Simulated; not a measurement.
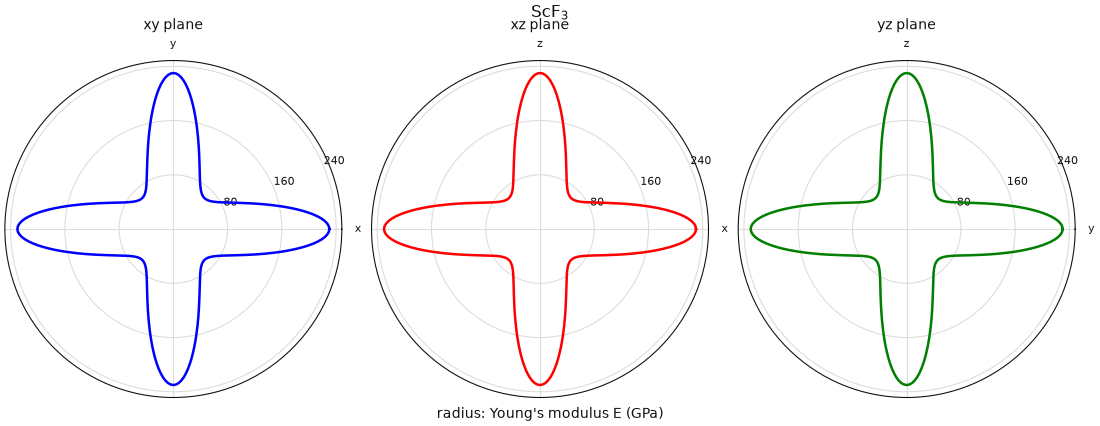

Young's modulus as a function of direction in the xy, xz and yz planes for ScF₃, space group Pm-3m (No. 221).

Over all directions E runs from 52 to 230 GPa, a ratio of 4.4, a strong anisotropy. E is 230 GPa along x, y and z alike, and 52 GPa along the body diagonal x + y + z. The Hill averages are K = 90 GPa and G = 41 GPa, Poisson's ratio 0.30; K/G = 2.19.

Calculation: elastic stress-strain coefficients at zero temperature from small strains of the given cell, Voigt order xx yy zz yz xz xy, Cartesian axes of the cell vectors; plane waves with PAW datasets, Γ-centred k mesh. Level: PBE, no spin polarisation.

```json
{"setting": "wave cutoff", "value": "420 eV"}
{"setting": "k mesh", "value": "6×6×6"}
{"setting": "occupations", "value": "fixed"}
{"setting": "ions", "value": "relaxed"}
{"setting": "strain amplitude", "value": "0.002"}
```

The given structure:
```
CELL_PARAMETERS angstrom
4.06301 0.00000 0.00000
0.00000 4.06301 0.00000
0.00000 0.00000 4.06301
ATOMIC_POSITIONS crystal
Sc 0.00000 0.00000 0.00000
F 0.50000 0.00000 0.00000
F 0.00000 0.50000 0.00000
F 0.00000 0.00000 0.50000
```

The PBE elastic-constant run behind this (4 atoms in its input) needed 12 s of wall time on one thread of AMD EPYC 7R43 (Zen 3), with a peak memory of 0.43 GiB. Command: `dft run input.yaml --threads 1 --pin off --max-ram 2560MiB --backend cpu --events-out ev --progress --plain --runs-dir out`. The host was shared, and the program was a development build.
